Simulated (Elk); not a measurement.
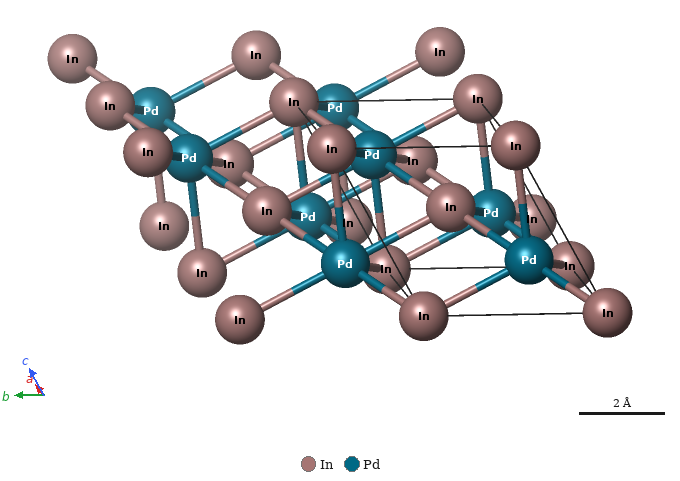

Fig. 1: The structure (ball-and-stick view of the cell of the calculation, repeated 2 × 2 × 1, seen at an oblique angle). Near neighbours in the crystal (not all of them lie inside the picture): In has 8 Pd at 2.83 Å; Pd has 8 In at 2.83 Å.

**Density-of-states calculation, with input and output: InPd**

System: InPd (4 atoms in the cell).
Method: DFT, PBE, all-electron APW+lo, Dirac cores, scalar-relativistic bands, no spin polarisation (Elk 11.2.3 (patched build)).

The structure derives from a Materials Project entry.

**Input file (elk.in)**
```
tasks
  0
  10

xctype
  20

rgkmax
  7.0

gmaxvr
  12.0

lmaxapw
  8

lmaxo
  6

lmaxi
  3

nrmtscf
  1.5

nempty
  10

epspot
  1e-06

epsengy
  1e-05

maxscl
  120

lradstp
  4

swidth
  0.003

sppath
  './'

avec
  0.00000000000 6.18296614553 6.18296614553
  6.18296614553 0.00000000000 6.18296614553
  6.18296614553 6.18296614553 0.00000000000

atoms
  2
  'In.in'
  2
  0.000000000000 0.000000000000 0.000000000000   0.000 0.000 0.000
  0.500000000000 0.500000000000 0.500000000000   0.000 0.000 0.000
  'Pd.in'
  2
  0.250000000000 0.250000000000 0.250000000000   0.000 0.000 0.000
  0.750000000000 0.750000000000 0.750000000000   0.000 0.000 0.000

ngridk
  7 7 7

wplot
  150 100 1
  -0.45 0.75
```

**Species file In.in**
```
 'In'                                       : spsymb
 'indium'                                   : spname
  -49.0000                                  : spzn
   209300.4102                              : spmass
  0.285714E-06    2.5400    54.7600    600    : rminsp, rmt, rmaxsp, nrmt
  16                                        : nstsp
   1   0   1   2.00000  T                   : nsp, lsp, ksp, occsp, spcore
   2   0   1   2.00000  T
   2   1   1   2.00000  T
   2   1   2   4.00000  T
   3   0   1   2.00000  T
   3   1   1   2.00000  T
   3   1   2   4.00000  T
   3   2   2   4.00000  T
   3   2   3   6.00000  T
   4   0   1   2.00000  T
   4   1   1   2.00000  F
   4   1   2   4.00000  F
   4   2   2   4.00000  F
   4   2   3   6.00000  F
   5   0   1   2.00000  F
   5   1   1   1.00000  F
   1                                        : apword
    0.1500   0  F                           : apwe0, apwdm, apwve
   0                                        : nlx
   5                                        : nlorb
   0   2                                    : lorbl, lorbord
    0.1500   0  F                           : lorbe0, lorbdm, lorbve
    0.1500   1  F
   1   2                                    : lorbl, lorbord
    0.1500   0  F                           : lorbe0, lorbdm, lorbve
    0.1500   1  F
   2   2                                    : lorbl, lorbord
    0.1500   0  F                           : lorbe0, lorbdm, lorbve
    0.1500   1  F
   1   2                                    : lorbl, lorbord
    0.1500   0  F                           : lorbe0, lorbdm, lorbve
   -2.7840   0  T
   2   2                                    : lorbl, lorbord
    0.1500   0  F                           : lorbe0, lorbdm, lorbve
   -0.6687   0  T
```

**Species file Pd.in**
```
 'Pd'                                       : spsymb
 'palladium'                                : spname
  -46.0000                                  : spzn
   193991.7927                              : spmass
  0.294884E-06    2.5400    40.2224    500    : rminsp, rmt, rmaxsp, nrmt
  14                                        : nstsp
   1   0   1   2.00000  T                   : nsp, lsp, ksp, occsp, spcore
   2   0   1   2.00000  T
   2   1   1   2.00000  T
   2   1   2   4.00000  T
   3   0   1   2.00000  T
   3   1   1   2.00000  T
   3   1   2   4.00000  T
   3   2   2   4.00000  T
   3   2   3   6.00000  T
   4   0   1   2.00000  F
   4   1   1   2.00000  F
   4   1   2   4.00000  F
   4   2   2   4.00000  F
   4   2   3   6.00000  F
   1                                        : apword
    0.1500   0  F                           : apwe0, apwdm, apwve
   0                                        : nlx
   6                                        : nlorb
   0   2                                    : lorbl, lorbord
    0.1500   0  F                           : lorbe0, lorbdm, lorbve
    0.1500   1  F
   1   2                                    : lorbl, lorbord
    0.1500   0  F                           : lorbe0, lorbdm, lorbve
    0.1500   1  F
   2   2                                    : lorbl, lorbord
    0.1500   0  F                           : lorbe0, lorbdm, lorbve
    0.1500   1  F
   0   2                                    : lorbl, lorbord
    0.1500   0  F                           : lorbe0, lorbdm, lorbve
   -3.1379   0  T
   1   2                                    : lorbl, lorbord
    0.1500   0  F                           : lorbe0, lorbdm, lorbve
   -1.8352   0  T
   2   2                                    : lorbl, lorbord
    0.1500   0  F                           : lorbe0, lorbdm, lorbve
   -0.1522   0  T
```

Machine: 1 thread of Arm Neoverse V1, 24 GiB of memory available, shared host.

Command:
```bash
OMP_NUM_THREADS=1 elk
```

**Standard output**
```
┌─────────────────────────────────┐
│ Elk code version 11.2.3 started │
└─────────────────────────────────┘

Info(readinput): the functional depends on the density's gradient
 twice the muffin-tin radial points are taken where nrmtscf is not given

┌──────────────────┐
│ Current task : 0 │
└──────────────────┘

Warning(gndstate): core states of species 1 leak from the muffin-tin :   0.1805502870E-03

┌───────────────────┐
│ Current task : 10 │
└───────────────────┘

Info(writedos):
 Total density of states written to TDOS.OUT

 Partial density of states written to PDOS_Sss_Aaaaa.OUT
 for all species and atoms

 Spin-quantisation axis :    0.000000000       0.000000000       1.000000000

 Eigenvalues of a random matrix symmetrised with the site
 symmetries in the Yₗₘ basis written to ELMIREP.OUT for all
 species and atoms. Degenerate eigenvalues correspond to
 irreducible representations of each site symmetry group

 Interstitial density of states written to IDOS.OUT

 Fermi energy is at zero in plots

 DOS units are states/Hartree/unit cell

┌──────────────────┐
│ Elk code stopped │
└──────────────────┘
```

**INFO.OUT (set-up, first and last loops)**
```
┌─────────────────────────┐
│ Elk code version 11.2.3 │
└─────────────────────────┘

All units are atomic (Hartree, Bohr, etc.)

┌─────────────────────────────────────────────────┐
│ Ground-state run starting from atomic densities │
└─────────────────────────────────────────────────┘

Lattice vectors :
   0.000000000       6.182966146       6.182966146
   6.182966146       0.000000000       6.182966146
   6.182966146       6.182966146       0.000000000

Reciprocal lattice vectors :
 -0.5081044566      0.5081044566      0.5081044566
  0.5081044566     -0.5081044566      0.5081044566
  0.5081044566      0.5081044566     -0.5081044566

Unit cell volume      :    472.7380956
Brillouin zone volume :   0.5247095924

Muffin-tin inner radius fraction :   0.1000000000E-01

Nuclei treated as point charges

Species : 1 (In)
 parameters loaded from : In.in
 name : indium
 nuclear charge    :   -49.00000000
 electronic charge :    49.00000000
 atomic mass :    209300.4102
 muffin-tin radius :    2.540000000
 number of radial points in muffin-tin :    897
 inner part over the whole radius :   0.9910500573E-02
 number on inner part of muffin-tin    :    645
 approximate nuclear radius :   0.8768807633E-04
 number of mesh points to nuclear radius :    336
 atomic positions (lattice), magnetic fields (Cartesian) :
  1 :   0.00000000  0.00000000  0.00000000    0.00000000  0.00000000  0.00000000
  2 :   0.50000000  0.50000000  0.50000000    0.00000000  0.00000000  0.00000000

Species : 2 (Pd)
 parameters loaded from : Pd.in
 name : palladium
 nuclear charge    :   -46.00000000
 electronic charge :    46.00000000
 atomic mass :    193991.7927
 muffin-tin radius :    2.540000000
 number of radial points in muffin-tin :    749
 inner part over the whole radius :   0.9649510790E-02
 number on inner part of muffin-tin    :    537
 approximate nuclear radius :   0.8586907259E-04
 number of mesh points to nuclear radius :    279
 atomic positions (lattice), magnetic fields (Cartesian) :
  1 :   0.25000000  0.25000000  0.25000000    0.00000000  0.00000000  0.00000000
  2 :  -0.25000000 -0.25000000 -0.25000000    0.00000000  0.00000000  0.00000000

Total number of atoms per unit cell :    4
Total muffin-tin volume :    274.5678927
 ratio of muffin-tin to unit cell volume :   0.5808033988

Spin treatment :
 spin-unpolarised

Number of Bravais lattice symmetries :   48
Number of crystal symmetries         :   96
Crystal has inversion symmetry
Real symmetric eigensolver will be used

k-point grid :      7     7     7
k-point offset :    0.000000000       0.000000000       0.000000000
k-point set is reduced with full crystal symmetry group
Total number of k-points :       20

Muffin-tin radius times maximum |G+k| :    7.000000000
 using average radius
Maximum |G+k| for APW functions       :    2.755905512
Maximum (1/2)|G+k|²                   :    3.797507595
Maximum |G| for potential and density :    12.00000000
Constant for pseudocharge density :    8
 order of it for each species :   15  15
 order of it for pair densities of each species (exact exchange by exxq0 0: 15) :   10  10
Radial integration step length :    4

G-vector grid sizes :     35    35    35
Number of G-vectors :    13803

Maximum angular momentum used for
 APW functions            :    8
 outer part of muffin-tin :    6
 inner part of muffin-tin :    3

Total nuclear charge    :   -190.0000000
Total core charge       :    116.0000000
Total valence charge    :    74.00000000
Total excess charge     :    0.000000000
Total electronic charge :    190.0000000

Effective Wigner radius, rₛ :   0.8406066029

Number of empty states         :     40
Total number of valence states :     78
Total number of core states    :    116

Third-order local-orbitals added for an l without core states : T
Total number of local-orbitals :     70

Exchange-correlation functional :     20     0     0
 Perdew-Burke-Ernzerhof, Phys. Rev. Lett. 77, 3865 (1996)
 gradient requirement :    1
 generalised gradient approximation (GGA)

Smearing type :    3
 Fermi-Dirac
Smearing width :   0.3000000000E-02
Effective electronic temperature (K) :    947.3250744

Mixing type :    3
 Broyden mixing, J. Phys. A: Math. Gen. 17, L317 (1984)

Kohn-Sham potential initialised from atomic data

┌──────────────────────────────┐
│ Self-consistent loop started │
└──────────────────────────────┘

┌─────────────────┐
│ Loop number : 1 │
└─────────────────┘

Energies :
 Fermi                       :     0.21263966245443
 sum of occupied eigenvalues :     -13123.200161584
 electron kinetic            :      22883.371505721
 core electron kinetic       :      22137.934001690
 Coulomb                     :     -44137.417202455
 Coulomb potential           :     -35236.043591793
 nuclear-nuclear             :     -2657.4947489123
 electron-nuclear            :     -47803.213277867
 Hartree                     :      6323.2908243236
 Madelung                    :     -26519.395406559
 xc potential                :     -770.52807551165
 exchange                    :     -596.86277657547
 correlation                 :     -10.239760943621
 electron entropic           :    -0.16788800256465E-02
 total energy                :     -21861.149913134

Charges :
 core                        :    116.0000000
 valence                     :    74.00000000
 interstitial                :    6.346990474
 muffin-tins (core leakage)
  species : 1 (In)
   atom 1                    :    47.53858578     (  0.1875771405E-03)
   atom 2                    :    47.53858578     (  0.1875771405E-03)
  species : 2 (Pd)
   atom 1                    :    44.28791899     ( -0.2350648664E-05)
   atom 2                    :    44.28791899     ( -0.2350648664E-05)
 total in muffin-tins        :    183.6530095
 total calculated charge     :    189.9987437
 total charge                :    190.0000000
 error                       :   0.1256271619E-02

┌─────────────────┐
│ Loop number : 2 │
└─────────────────┘

Energies :
 Fermi                       :     0.21177479539715
 sum of occupied eigenvalues :     -13123.381714756
 electron kinetic            :      22883.927680873
 core electron kinetic       :      22138.102962007
 Coulomb                     :     -44138.182550476
 Coulomb potential           :     -35235.401905564
 nuclear-nuclear             :     -2657.4947489123
 electron-nuclear            :     -47805.443016023
 Hartree                     :      6324.7552144597
 Madelung                    :     -26520.481597694
 xc potential                :     -771.90749006410
 exchange                    :     -596.92301056555
 correlation                 :     -10.239711215102
 electron entropic           :    -0.16043552439366E-02
 total energy                :     -21861.419195739

Charges :
 core                        :    116.0000000
 valence                     :    74.00000000
 interstitial                :    6.310978018
 muffin-tins (core leakage)
  species : 1 (In)
   atom 1                    :    47.52464455     (  0.1875549731E-03)
   atom 2                    :    47.52464455     (  0.1875549731E-03)
  species : 2 (Pd)
   atom 1                    :    44.31986644     ( -0.2350676183E-05)
   atom 2                    :    44.31986644     ( -0.2350676183E-05)
 total in muffin-tins        :    183.6890220
 total calculated charge     :    189.9987442
 total charge                :    190.0000000
 error                       :   0.1255837383E-02

RMS change in Kohn-Sham potential (target) :   0.2989079413     (  0.1000000000E-05)
Absolute change in total energy (target)   :   0.2692826051     (  0.1000000000E-04)

[... loops left out ...]

┌──────────────────┐
│ Loop number : 16 │
└──────────────────┘

Energies :
 Fermi                       :     0.30747953647203
 sum of occupied eigenvalues :     -13108.105387602
 electron kinetic            :      22902.641011268
 core electron kinetic       :      22136.824675198
 Coulomb                     :     -44154.647918001
 Coulomb potential           :     -35216.671124625
 nuclear-nuclear             :     -2657.4947489123
 electron-nuclear            :     -47858.263657331
 Hartree                     :      6361.1104882419
 Madelung                    :     -26546.312355688
 xc potential                :     -794.07527424496
 exchange                    :     -598.40199165817
 correlation                 :     -10.240405848186
 electron entropic           :    -0.70941189017146E-03
 total energy                :     -21860.650013651

Charges :
 core                        :    116.0000000
 valence                     :    74.00000000
 interstitial                :    5.436133441
 muffin-tins (core leakage)
  species : 1 (In)
   atom 1                    :    47.27946733     (  0.1805502899E-03)
   atom 2                    :    47.27946733     (  0.1805502899E-03)
  species : 2 (Pd)
   atom 1                    :    45.00246595     ( -0.2351089183E-05)
   atom 2                    :    45.00246595     ( -0.2351089183E-05)
 total in muffin-tins        :    184.5638666
 total calculated charge     :    189.9987109
 total charge                :    190.0000000
 error                       :   0.1289061365E-02

RMS change in Kohn-Sham potential (target) :   0.4582419464E-07 (  0.1000000000E-05)
Absolute change in total energy (target)   :   0.2838627552E-05 (  0.1000000000E-04)

Convergence targets achieved

┌──────────────────┐
│ Loop number : 17 │
└──────────────────┘

Energies :
 Fermi                       :     0.30747957578807
 sum of occupied eigenvalues :     -13108.105382805
 electron kinetic            :      22902.641016692
 core electron kinetic       :      22136.824677358
 Coulomb                     :     -44154.647919456
 Coulomb potential           :     -35216.671126823
 nuclear-nuclear             :     -2657.4947489123
 electron-nuclear            :     -47858.263658790
 Hartree                     :      6361.1104882469
 Madelung                    :     -26546.312356044
 xc potential                :     -794.07527267387
 exchange                    :     -598.40199165360
 correlation                 :     -10.240405830742
 electron entropic           :    -0.70941229672150E-03
 total energy                :     -21860.650009660

Charges :
 core                        :    116.0000000
 valence                     :    74.00000000
 interstitial                :    5.436133120
 muffin-tins (core leakage)
  species : 1 (In)
   atom 1                    :    47.27946739     (  0.1805502870E-03)
   atom 2                    :    47.27946739     (  0.1805502870E-03)
  species : 2 (Pd)
   atom 1                    :    45.00246605     ( -0.2351089986E-05)
   atom 2                    :    45.00246605     ( -0.2351089986E-05)
 total in muffin-tins        :    184.5638669
 total calculated charge     :    189.9987109
 total charge                :    190.0000000
 error                       :   0.1289062005E-02

┌──────────────────────────────┐
│ Self-consistent loop stopped │
└──────────────────────────────┘

Warning : core states of species 1 leak from the muffin-tin :   0.1805502870E-03

Wrote STATE.OUT
```

**File EVALCORE.OUT**
```
Species :    1 (In), atom :    1
 n =  1, l =  0, k =  1 :   -1018.872983
 n =  2, l =  0, k =  1 :   -152.1290018
 n =  2, l =  1, k =  1 :   -141.8352035
 n =  2, l =  1, k =  2 :   -134.0851682
 n =  3, l =  0, k =  1 :   -28.50105675
 n =  3, l =  1, k =  1 :   -24.34770489
 n =  3, l =  1, k =  2 :   -22.94774414
 n =  3, l =  2, k =  2 :   -15.60443376
 n =  3, l =  2, k =  3 :   -15.31760199
 n =  4, l =  0, k =  1 :   -3.939245959

Species :    1 (In), atom :    2
 n =  1, l =  0, k =  1 :   -1018.872983
 n =  2, l =  0, k =  1 :   -152.1290018
 n =  2, l =  1, k =  1 :   -141.8352035
 n =  2, l =  1, k =  2 :   -134.0851682
 n =  3, l =  0, k =  1 :   -28.50105675
 n =  3, l =  1, k =  1 :   -24.34770489
 n =  3, l =  1, k =  2 :   -22.94774414
 n =  3, l =  2, k =  2 :   -15.60443376
 n =  3, l =  2, k =  3 :   -15.31760199
 n =  4, l =  0, k =  1 :   -3.939245959

Species :    2 (Pd), atom :    1
 n =  1, l =  0, k =  1 :   -887.2844528
 n =  2, l =  0, k =  1 :   -129.2411937
 n =  2, l =  1, k =  1 :   -119.8530479
 n =  2, l =  1, k =  2 :   -113.9949288
 n =  3, l =  0, k =  1 :   -23.03461470
 n =  3, l =  1, k =  1 :   -19.32990370
 n =  3, l =  1, k =  2 :   -18.30870854
 n =  3, l =  2, k =  2 :   -11.75161844
 n =  3, l =  2, k =  3 :   -11.54798034

Species :    2 (Pd), atom :    2
 n =  1, l =  0, k =  1 :   -887.2844528
 n =  2, l =  0, k =  1 :   -129.2411937
 n =  2, l =  1, k =  1 :   -119.8530479
 n =  2, l =  1, k =  2 :   -113.9949288
 n =  3, l =  0, k =  1 :   -23.03461470
 n =  3, l =  1, k =  1 :   -19.32990370
 n =  3, l =  1, k =  2 :   -18.30870854
 n =  3, l =  2, k =  2 :   -11.75161844
 n =  3, l =  2, k =  3 :   -11.54798034
```

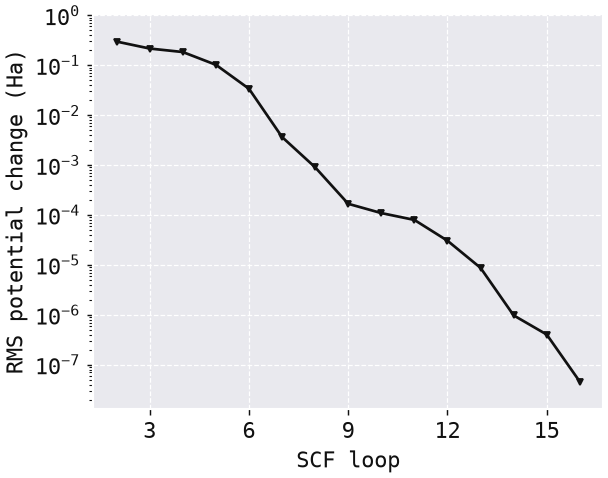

Fig. 2: Convergence of the self-consistent field: RMS potential change against the SCF loop. The residual falls at every step.

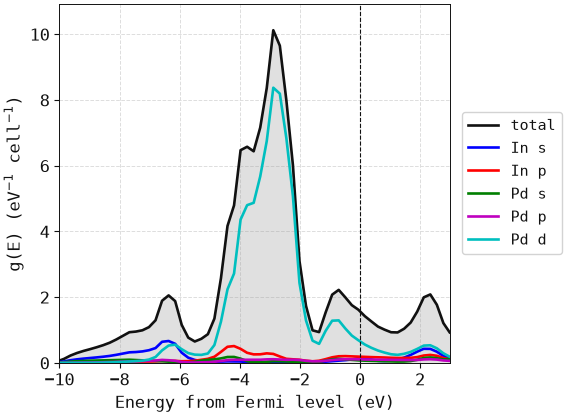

Fig. 3: Density of states (resolved by atom and angular momentum inside the muffin-tin spheres), with energies from the Fermi level.

**Key numbers**

- outcome: converged
- space group (tolerance 0.01 Å): Pm-3m (221)
- total energy: −21860.650010 hartree
- Fermi energy: 0.307480 hartree
- wall time: 33 s
- peak memory: 0.08 GiB

**Remarks**

The program warns: core states of species 1 leak from the muffin-tin.
